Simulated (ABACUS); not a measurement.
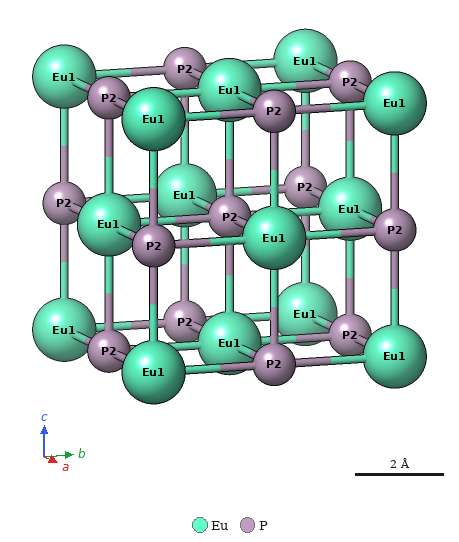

Fig. 1: The structure as given in the input (ball-and-stick view of the cell 4 times as large as that of the calculation, set on its symmetry axes, seen slightly off an axis; atoms are numbered from 1 in the order of the input).

# Single-point calculation at one volume of an equation of state, with input and output: EuP (part 1 of 2)

The run: single-point calculation at one volume of an equation of state of EuP (Fm-3m, 2 atoms in the cell). Method and program: Kohn-Sham DFT of a periodic cell, PBE, PseudoDojo NC SR 0.4.1 PBE standard, lanthanides 3+ (f in core), spin-polarised (ABACUS 3.10.1).

The structure derives from a Materials Project entry. It belongs to a series of runs on one base structure; here: volume scaled by 0.98.

## The input
```
INPUT_PARAMETERS
suffix              EuP
calculation         scf
basis_type          pw
pseudo_dir          ./
symmetry            1
dft_functional      pbe
ecutwfc             50
pseudo_rcut         10
nspin               2
nbands              12
ks_solver           dav
smearing_method     fd
smearing_sigma      0.00367493
scf_thr             1e-08
scf_nmax            100
mixing_type         broyden
mixing_beta         0.4
cal_force           1
cal_stress          1
kpar                4
```

## File STRU
```
ATOMIC_SPECIES
Eu 151.9640 Eu.upf
P 30.9738 P.upf

LATTICE_CONSTANT
1.8897261246

LATTICE_VECTORS
0.0000000000 2.9382198999 2.9382198999
2.9382198999 0.0000000000 2.9382198999
2.9382198999 2.9382198999 0.0000000000

ATOMIC_POSITIONS
Direct

Eu
0.0
1
0.0000000000 0.0000000000 0.0000000000 1 1 1 mag 0

P
0.0
1
0.5000000000 0.5000000000 0.5000000000 1 1 1 mag 0
```

## File KPT
```
K_POINTS
0
Gamma
8 8 8 0 0 0
```

Run on 4 threads of INTEL XEON PLATINUM @ 2.10GHz (Emerald Rapids), 24 GiB of memory available, shared host.

Launched with:
```bash
OMP_NUM_THREADS=1 mpirun -np 4 abacus > log
```

## The program's output
```
ABACUS v3.10.1

               Atomic-orbital Based Ab-initio Computation at UStc

 ------------------------------------------------------------------------------------

 READING GENERAL INFORMATION
                           global_out_dir = OUT.EuP/
                           global_in_card = INPUT
                               pseudo_dir = ./
                              orbital_dir =
                                    DSIZE = 4
                                    GSIZE = 1

 READING UNITCELL INFORMATION
                                    ntype = 2
                  lattice constant (Bohr) = 1.88973
              lattice constant (Angstrom) = 1

 READING ATOM TYPE 1
                               atom label = Eu
                      L=0, number of zeta = 1
                      L=1, number of zeta = 1
                      L=2, number of zeta = 1
             number of atom for this type = 1
               magnetization of element 1 = 0

 READING ATOM TYPE 2
                               atom label = P
                      L=0, number of zeta = 1
                      L=1, number of zeta = 1
                      L=2, number of zeta = 1
             number of atom for this type = 1
               magnetization of element 2 = 0
          Autoset magnetism for this atom = 1
          Autoset magnetism for this atom = 1

                        TOTAL ATOM NUMBER = 2
DIRECT COORDINATES
    atom                   x                   y                   z     mag                  vx                  vy                  vz
taud_Eu1            0.0000000000        0.0000000000        0.0000000000  1.0000        0.0000000000        0.0000000000        0.0000000000
taud_P1            0.5000000000        0.5000000000        0.5000000000  1.0000        0.0000000000        0.0000000000        0.0000000000

                          Volume (Bohr^3) = 342.357
                             Volume (A^3) = 50.732

 Lattice vectors: (Cartesian coordinate: in unit of a_0)
                   +0            +2.93822            +2.93822
             +2.93822                  +0            +2.93822
             +2.93822            +2.93822                  +0
 Reciprocal vectors: (Cartesian coordinate: in unit of 2 pi/a_0)
            -0.170171           +0.170171           +0.170171
            +0.170171           -0.170171           +0.170171
            +0.170171           +0.170171           -0.170171
 The esolver type has been set to : ksdft_pw

                PAO radial cut off (Bohr) = 10

 Read in pseudopotential file is Eu.upf
                     pseudopotential type = NC
          exchange-correlation functional = PBE
                 nonlocal core correction = 1
                        valence electrons = 11
                                     lmax = 3
                           number of zeta = 4
                     number of projectors = 7
                           L of projector = 0
                           L of projector = 0
                           L of projector = 1
                           L of projector = 1
                           L of projector = 2
                           L of projector = 2
                           L of projector = 3
                PAO radial cut off (Bohr) = 10

 Read in pseudopotential file is P.upf
                     pseudopotential type = NC
          exchange-correlation functional = PBE
                 nonlocal core correction = 1
                        valence electrons = 5
                                     lmax = 2
                           number of zeta = 2
                     number of projectors = 6
                           L of projector = 0
                           L of projector = 0
                           L of projector = 1
                           L of projector = 1
                           L of projector = 2
                           L of projector = 2
     initial pseudo atomic orbital number = 14
 The readin total magnetization is 2

 SETUP THE ELECTRONS NUMBER
            electron number of element Eu = 11
      total electron number of element Eu = 11
             electron number of element P = 5
       total electron number of element P = 5
            AUTOSET number of electrons:  = 16
                           occupied bands = 8
                                   NBANDS = 12
                                   NLOCAL = 18

%%%%%%%%%%%%%%%%%%%%%%%%%%%%%%%%%%%%%%%%%%%%%%%%%%%%%%%%%%%%%%%%%%%%%%%%%%%%%%%%%%%%%%%%%%%%%%%%%%%%%%%%%%
 Warning: the number of valence electrons in pseudopotential > 9 for Eu: [Xe] 4f7 6s2
 Pseudopotentials with additional electrons can yield (more) accurate outcomes, but may be less efficient.
 If you're confident that your chosen pseudopotential is appropriate, you can safely ignore this warning.
%%%%%%%%%%%%%%%%%%%%%%%%%%%%%%%%%%%%%%%%%%%%%%%%%%%%%%%%%%%%%%%%%%%%%%%%%%%%%%%%%%%%%%%%%%%%%%%%%%%%%%%%%%

 SETUP THE PLANE WAVE BASIS
 energy cutoff for charge/potential (unit:Ry) = 200
            fft grid for charge/potential = [ 36, 36, 36 ]
                        fft grid division = [ 1, 1, 1 ]
        big fft grid for charge/potential = [ 36, 36, 36 ]
                                     nbxx = 46656
                                     nrxx = 46656

 SETUP PLANE WAVES FOR CHARGE/POTENTIAL
                    number of plane waves = 16361
                         number of sticks = 847

 PARALLEL PW FOR CHARGE/POTENTIAL
     PROC   COLUMNS(POT)             PW
        1            847          16361
 --------------- sum -------------------
        1            847          16361
                            number of |g| = 210
                                  max |g| = 17.9541
                                  min |g| = 0

----------- Double Check Mixing Parameters Begin ------------
mixing_type: broyden
mixing_beta: 0.4
mixing_gg0: 1
mixing_gg0_min: 0.1
mixing_beta_mag: 1.6
mixing_gg0_mag: 0
mixing_ndim: 8
----------- Double Check Mixing Parameters End ------------

 LATTICE VECTORS: (CARTESIAN COORDINATE: IN UNIT OF A0)
                   +0            +2.93822            +2.93822
             +2.93822                  +0            +2.93822
             +2.93822            +2.93822                  +0
                       right hand lattice = 1
                                   NORM_A = 4.15527
                                   NORM_B = 4.15527
                                   NORM_C = 4.15527
                           ALPHA (DEGREE) = 60
                           BETA  (DEGREE) = 60
                           GAMMA (DEGREE) = 60

 The lattice vectors have been changed (STRU_SIMPLE.cif)

(for optimal symmetric configuration:)
                             BRAVAIS TYPE = 3
                     BRAVAIS LATTICE NAME = 03. Cubic F (face-centered)
                                    ibrav = 3
                                    IBRAV = 3
                                  BRAVAIS = FACE CENTERED CUBIC
                       LATTICE CONSTANT A = 5.87644
Original cell was already a primitive cell.
                        ROTATION MATRICES = 48
              PURE POINT GROUP OPERATIONS = 48
                   SPACE GROUP OPERATIONS = 48
                              POINT GROUP = O_h
               POINT GROUP IN SPACE GROUP = O_h

 SETUP K-POINTS
                                    nspin = 2
                   Input type of k points = Monkhorst-Pack(Gamma)
                                   nkstot = 512
                       right hand lattice = 1
(for reciprocal lattice: )
                             BRAVAIS TYPE = 2
                     BRAVAIS LATTICE NAME = 02. Cubic I (body-centered)
                                    ibrav = 2
                       right hand lattice = 1
(for k-lattice: )
                             BRAVAIS TYPE = 2
                     BRAVAIS LATTICE NAME = 02. Cubic I (body-centered)
                                    ibrav = 2
                       right hand lattice = 1
                        ROTATION MATRICES = 48
                               nkstot_ibz = 29
K-POINTS REDUCTION ACCORDING TO SYMMETRY
     IBZ    DIRECT_X    DIRECT_Y    DIRECT_Z  WEIGHT  ibz2bz
       1  0.00000000  0.00000000  0.00000000  0.0020       0
       2  0.12500000  0.12500000  0.12500000  0.0156       1
       3  0.25000000  0.25000000  0.25000000  0.0156       2
       4  0.37500000  0.37500000  0.37500000  0.0156       3
       5  0.50000000  0.50000000  0.50000000  0.0078       4
       6  0.12500000  0.12500000  0.00000000  0.0117       9
       7  0.25000000  0.25000000  0.12500000  0.0469      10
       8  0.37500000  0.37500000  0.25000000  0.0469      11
       9  0.50000000  0.50000000  0.37500000  0.0469      12
      10  0.50000000  0.37500000  0.37500000  0.0469      13
      11  0.37500000  0.25000000  0.25000000  0.0469      14
      12  0.12500000  0.12500000  0.25000000  0.0234      15
      13  0.25000000  0.25000000  0.00000000  0.0117      18
      14  0.37500000  0.37500000  0.12500000  0.0469      19
      15  0.50000000  0.50000000  0.25000000  0.0469      20
      16 -0.37500000  0.37500000  0.37500000  0.0469      21
      17  0.50000000  0.25000000  0.25000000  0.0234      22
      18  0.37500000  0.37500000  0.00000000  0.0117      27
      19  0.50000000  0.50000000  0.12500000  0.0469      28
      20 -0.25000000  0.37500000  0.37500000  0.0234      29
      21  0.50000000  0.50000000  0.00000000  0.0059      36
      22  0.37500000  0.25000000  0.12500000  0.0469      83
      23  0.50000000  0.37500000  0.25000000  0.0938      84
      24  0.50000000  0.37500000 -0.37500000  0.0469      85
      25  0.50000000  0.37500000  0.12500000  0.0469      92
      26  0.50000000  0.37500000 -0.25000000  0.0938      93
      27 -0.37500000  0.37500000  0.25000000  0.0469      94
      28 -0.12500000  0.50000000  0.37500000  0.0234     101
      29  0.50000000  0.25000000 -0.25000000  0.0117     166

                               nkstot now = 29
[... K-POINTS DIRECT COORDINATES: 29 rows ...]

           k-point number in this process = 8
       minimum distributed K point number = 7
[... stars of the k points ...]
                             nks(nspin=2) = 16
                          nkstot(nspin=2) = 58

[... K-POINTS CARTESIAN COORDINATES: 16 rows ...]

[... K-POINTS DIRECT COORDINATES: 16 rows ...]

 SETUP PLANE WAVES FOR WAVE FUNCTIONS
     energy cutoff for wavefunc (unit:Ry) = 50
              fft grid for wave functions = [ 36, 36, 36 ]
                    number of plane waves = 2445
                         number of sticks = 241

 PARALLEL PW FOR WAVE FUNCTIONS
     PROC   COLUMNS(POT)             PW
        1            241           2445
 --------------- sum -------------------
        1            241           2445

 SETUP NONLOCAL PSEUDOPOTENTIALS IN PLANE WAVE BASIS
 Eu non-local projectors:
 projector 1 L=0
 projector 2 L=0
 projector 3 L=1
 projector 4 L=1
 projector 5 L=2
 projector 6 L=2
 projector 7 L=3
 P non-local projectors:
 projector 1 L=0
 projector 2 L=0
 projector 3 L=1
 projector 4 L=1
 projector 5 L=2
 projector 6 L=2
      TOTAL NUMBER OF NONLOCAL PROJECTORS = 43

 Init Non-Local PseudoPotential table :
 Init Non-Local-Pseudopotential done.

                                     npwx = 2085

 Make real space PAO into reciprocal space.
       max mesh points in Pseudopotential = 1001
     dq(describe PAO in reciprocal space) = 0.01
                                    max q = 853

 number of pseudo atomic orbitals for Eu is 4
WARNING: norm of atomic wavefunction # 3 of atomic type Eu is 0.999538, renormalized
WARNING: norm of atomic wavefunction # 4 of atomic type Eu is 0.998998, renormalized

 number of pseudo atomic orbitals for P is 2
WARNING: norm of atomic wavefunction # 2 of atomic type P is 0.999977, renormalized

 -------------------------------------------
 SELF-CONSISTENT
 -------------------------------------------
                                 init_chg = atomic

 PW ALGORITHM --------------- ION=   1  ELEC=   1--------------------------------
 Notice: Threshold on eigenvalues was too large.
 hsover_error=0.16 > DRHO=0.118176
 Origin diag ethr = 0.01
 New diag ethr = 0.000738598
          total magnetism (Bohr mag/cell) = 0.0247713
       absolute magnetism (Bohr mag/cell) = 0.148967
                        nelec for spin up = 8.01239
                      nelec for spin down = 7.98761

 Density error is 0.121280868953
                          Error Threshold = 0.000738597748968
----------------------------------------------------------
     Energy           Rydberg                 eV
----------------------------------------------------------
 E_KohnSham     -95.7954680676       -1303.3642082967
 E_Harris       -96.2569308852       -1309.6427320313
 E_Fermi        0.6385476342         8.6878862697
----------------------------------------------------------

 PW ALGORITHM --------------- ION=   1  ELEC=   2--------------------------------
          total magnetism (Bohr mag/cell) = -0.0246374290082
       absolute magnetism (Bohr mag/cell) = 0.0273238825191
                        nelec for spin up = 7.9876812855
                      nelec for spin down = 8.0123187145

 Density error is 0.0123448165729
                          Error Threshold = 0.000758005430957
----------------------------------------------------------
     Energy           Rydberg                 eV
```

The PBE equation of state behind this (2 atoms in its input) took 7.9 s on 4 MPI ranks of Intel Xeon Platinum 8581C (Emerald Rapids). The machine was shared, so the time is rough.
